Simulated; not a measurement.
# Run report: C6N, geometry relaxation (part 4 of 4)

The same run, continued: C6N (slab, 7 atoms in the cell); DFT PBE+D3(BJ), scalar-relativistic, plane waves, PAW, spin-polarised; cutoff 420 eV, 12×12×1 k-mesh, Gaussian smearing of 0.05 eV, collinear spins. The structure derives from an entry of the Crystallography Open Database. The input holds or restrains some coordinates. It belongs to a series of runs on one base structure; here: N put at a hollow C-C site.

Geometry of the input (Å; fractional positions):
```
2.4656  0.0000  0.0000
-1.2328  2.1342  0.0000
0.0000  0.0000  25.7843
C  0.6667  0.3334  0.3297
C  0.3333  0.6666  0.3297
C  0.1667  0.3334  0.4612
C  0.8333  0.6666  0.4612
C  0.6667  0.3334  0.5928
C  0.3333  0.6666  0.5928
N  1.0000  1.0000  0.6075
```

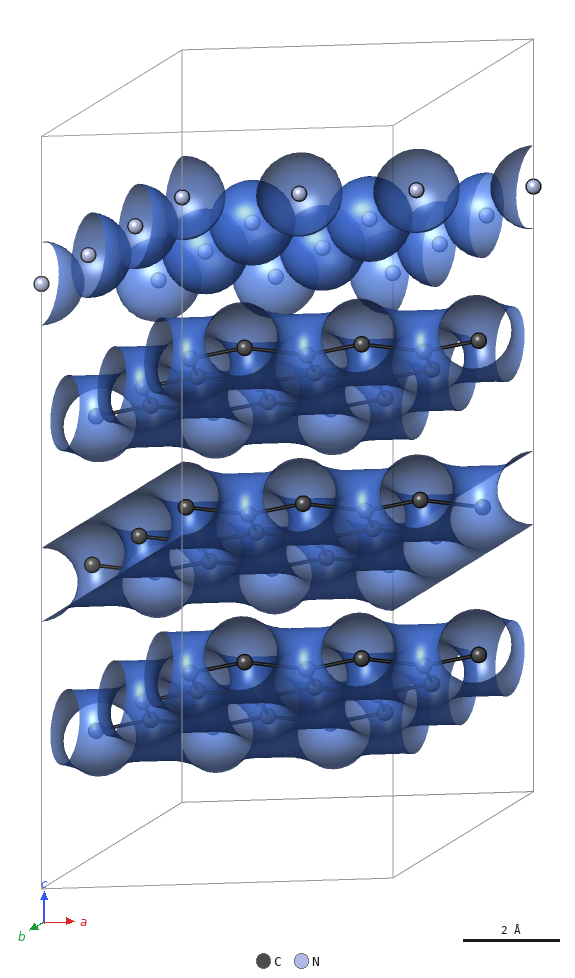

**Figure 1.** Isosurface of the valence pseudo-density at 0.4 e/Å³ (blue), seen at an oblique angle. Sticks mark near contacts. At this value the density is joined into sheets; it holds about 80 % of the electrons treated as valence. It is pinched off along the N–N (2.46 Å) contacts. On the grid the lowest density along these lines, outside the cores, is 2 e/Å³ (C–C, 1.42 Å) and 0.19 e/Å³ (N–N, 2.46 Å). In a PAW calculation such maps are meaningful between the atoms, not at the nuclei.

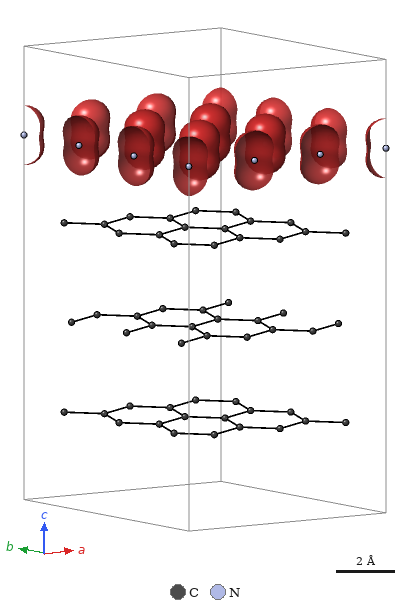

**Figure 2.** Isosurfaces of the spin density at +0.1 (green) and −0.1 e/Å³ (red), seen at an oblique angle. Sticks mark near contacts. The largest spin moments sit on N: −1.1 μB in one cell of 7 atoms: a single local moment. The cell of the calculation (7 atoms) carries 1.2 μB net. Only one sign reaches the isovalue.

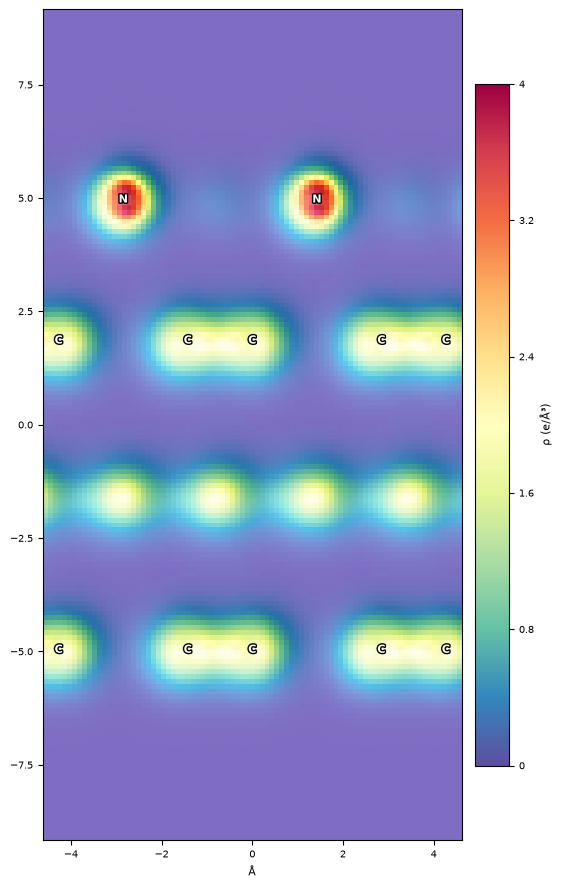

**Figure 3.** Valence electron density on the (110) plane of the calculation cell, a cut from vacuum to vacuum. C–C (1.42 Å): ρ at the midpoint is about 2 e/Å³. The density dies away to nearly zero in the vacuum.

Results in brief

- outcome: converged under the restraints of the input
- electrons treated: 29
- free energy: −1885.3316 eV
- work function, top face: 6.95 eV
- work function, bottom face: 4.33 eV
- Fermi energy: −0.051 eV
- gap on the k-point mesh: none (metallic)
- net moment of the cell: −1.22 μB
- integrated absolute moment: 1.23 μB
- final volume: 135.68 Å³
- work function (upper face): 6.95 eV
- largest force (length of the vector) at the end, held atoms and coordinates included: 0.019 eV/Å
- wall time: 11 min
- peak memory: 0.56 GiB

Remarks

The electronic state found may not be the lowest one. Notes on the run: a screening estimate came out negative during mixing; starting moments were lost or changed; the exchange-correlation potential is rough where the density is thin.

Hardware: one thread of Intel Xeon Platinum 8488C (Sapphire Rapids). The host was shared with other jobs. The program was a development build.
